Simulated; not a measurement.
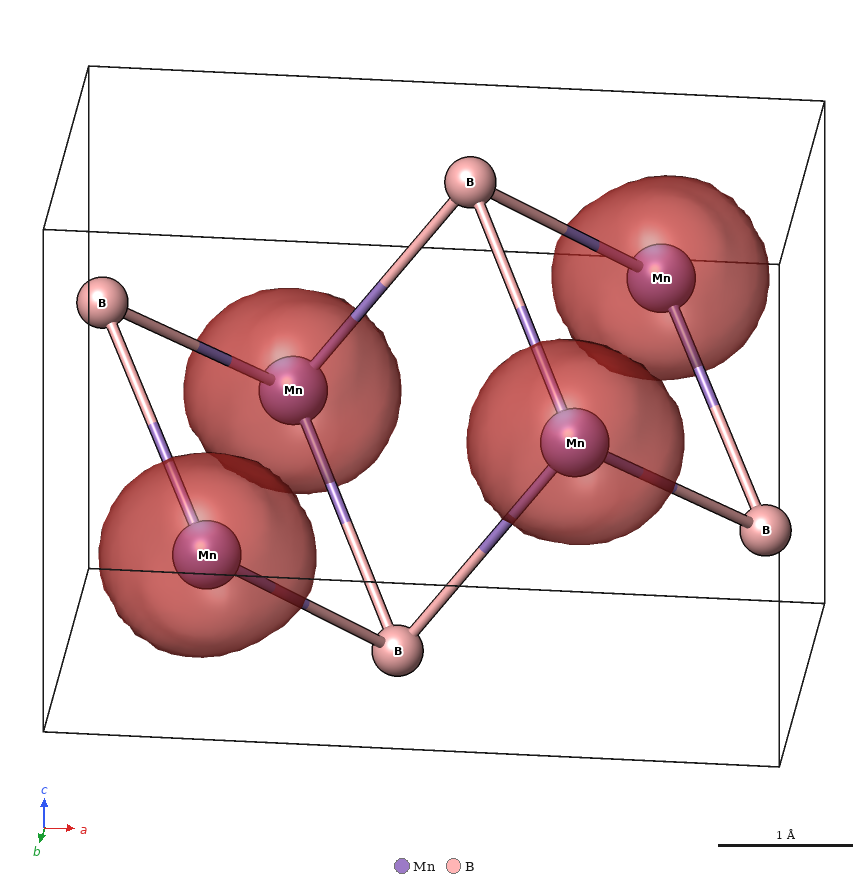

Figure 1: MnB. Isosurface of the magnetisation density (up minus down) at +0.2 e/Å³ (red), seen at an oblique angle. Sticks mark near contacts.

Space group Pnma; the program warned that a lower state may break the symmetry and a starting moment wasn't kept; spin-polarised.

These are results of an electronic-structure code, DFT PBEsol, plane waves, PAW, not measurements.

In a PAW calculation such maps are meaningful between the atoms, not at the nuclei.

### Describe the spin distribution.

The spin density sits on Mn: +1.8 μB (×4) in one cell of 8 atoms, with smaller moments on other sites: B (up to −0.06 μB): parallel moments (a ferromagnetic arrangement) in this solution. The cell of the calculation (8 atoms) carries 7.4 μB of net spin moment.

Timing: the run behind this (8 atoms in its input) took 13 min of wall time on one thread of Arm Neoverse V1. The host was shared, and the program was a development build.
